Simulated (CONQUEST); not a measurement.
## TaP: 7 runs along one coordinate

System: TaP (I4₁md, 8 atoms in the cell).
Method: Kohn-Sham DFT of a periodic cell, PBEsol, PseudoDojo NC PBEsol, no spin polarisation (CONQUEST 1.3).

The 7 runs differ only in the geometry, by an even scaling of the cell at fixed fractional positions. The structure derives from a Materials Project entry.

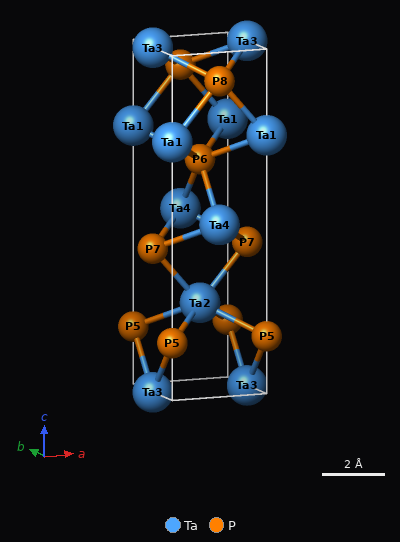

Figure 1. The structure of run 4 (ball-and-stick view of the cell of the calculation, seen slightly off an axis; atoms are numbered from 1 in the order of the input). An atom can appear more than once, as a periodic image.

**Input of run 4**
```
IO.Title TaP
IO.Coordinates coords.dat
IO.FractionalAtomicCoords T
IO.Iprint 2
IO.Iprint_init 1
General.NumberOfSpecies 2
General.PseudopotentialType hamann
AtomMove.TypeOfRun static
AtomMove.FullStress T
Grid.PointsAlongX 32
Grid.PointsAlongY 32
Grid.PointsAlongZ 108
DM.SolutionMethod diagon
Diag.MPMesh T
Diag.GammaCentred T
Diag.MPMeshX 8
Diag.MPMeshY 8
Diag.MPMeshZ 3
Diag.kT 0.00183747
minE.SCTolerance 1e-6
SC.MaxIters 100
IO.AtomChargeOutput T
%block ChemicalSpeciesLabel
1 180.950 Ta
2 30.970 P
%endblock
```

Command:
```bash
OMP_NUM_THREADS=1 Conquest
```

Lattice vectors (Å) and fractional positions of run 4:
```
   3.324999    0.000000    0.000000
   0.000000    3.324999    0.000000
   0.000000    0.000000   11.401393
Ta  0.000000  0.000000  0.749584
Ta  0.500000  0.500000  0.249584
Ta  0.000000  0.500000  0.999584
Ta  0.500000  0.000000  0.499584
P   0.000000  0.000000  0.166418
P   0.500000  0.500000  0.666418
P   0.000000  0.500000  0.416418
P   0.500000  0.000000  0.916418
```

Run 3 has the same physical settings and fractional positions; its lattice vectors (Å) are:
```
   3.302683    0.000000    0.000000
   0.000000    3.302683    0.000000
   0.000000    0.000000   11.324871
```

**Results, with one run withheld**

| run | volume per atom (Å³) | free energy per atom, from the lowest run given (meV) | pressure (GPa) |
| --- | --- | --- | --- |
| 1 | 14.811 | 25.40 | 12.32 |
| 2 | 15.126 | 6.57 | 6.71 |
| 3 | 15.441 | ? | ? |
| 4 | 15.756 | 0.00 | −2.82 |
| 5 | 16.071 | 9.15 | −6.39 |
| 6 | 16.386 | 25.73 | −10.20 |
| 7 | 16.702 | 49.17 | −13.63 |

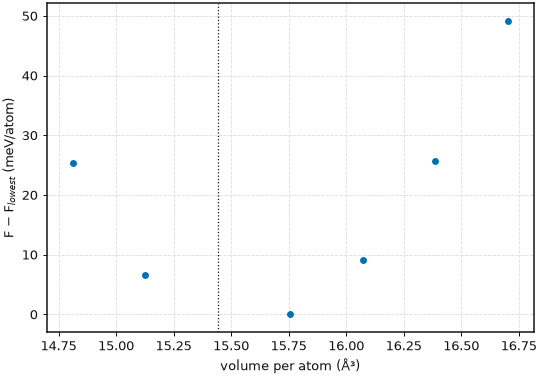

Figure 2. Free energy per atom of the runs given; the dotted line marks run 3.

Fit the runs given and predict run 3.

A cubic polynomial in V^(−2/3) (the Birch–Murnaghan form), fitted to the 6 runs given, misses them by at most 0.21 meV per atom. With x = V^(−2/3) − 0.15892 Å⁻², it reads F = 0.31878 − 2932 x + 9.319e+05 x² + 2.9964e+06 x³ (meV per atom). At run 3 it gives −1.39 meV per atom, and the run itself gives −1.40. The slope of the fit gives a pressure −dF/dV of 1.67 GPa there, and the run prints 1.57 GPa. The two needn't agree exactly: the fit is approximate, and the printed stress carries an error of its own. The fit has its minimum at 15.555 Å³ per atom, where V d²F/dV² gives 223 GPa. Cell shape and fractional positions are held, so this is the stiffness under even scaling; the relaxed bulk modulus wasn't computed.

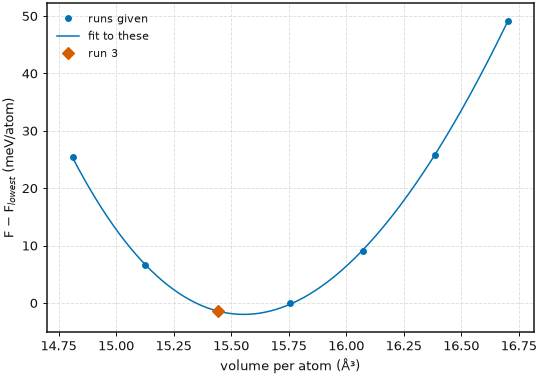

Figure 3. The fit and the withheld run.

**Some lines of the output (run 3)**
```
[...]
          DFT Total Energy                 :      -288.225307837466858 Ha
          Free Energy (E-TS)               :      -288.237167144933210 Ha
          DFT Total Energy                 :      -288.235895804207530 Ha
          Free Energy (E-TS)               :      -288.236730848205298 Ha
          DFT Total Energy                 :      -288.236228168473588 Ha
          Free Energy (E-TS)               :      -288.236716686727959 Ha
          DFT Total Energy                 :      -288.236238379641122 Ha
          Free Energy (E-TS)               :      -288.236715906419988 Ha
          DFT Total Energy                 :      -288.236238809989800 Ha
          Free Energy (E-TS)               :      -288.236715779110625 Ha
          DFT Total Energy                 :      -288.236238858539878 Ha
      | Free Energy as E-TS      =      -288.236715779110625 Ha
      |* DFT total energy        =      -288.236238858539878 Ha
    force: Average pressure:      1.57401607 GPa
```

Notes: Spin–orbit coupling is left out, which matters for Ta. With a small basis of atomic orbitals these values can differ much from converged plane-wave results.

Timing: 7 timed runs behind this (PBEsol equation of state) took 99 s to 1.8 min of wall time each (median 1.7 min), on one thread of Intel Xeon 6975P-C (Granite Rapids). The hosts were shared with other jobs.
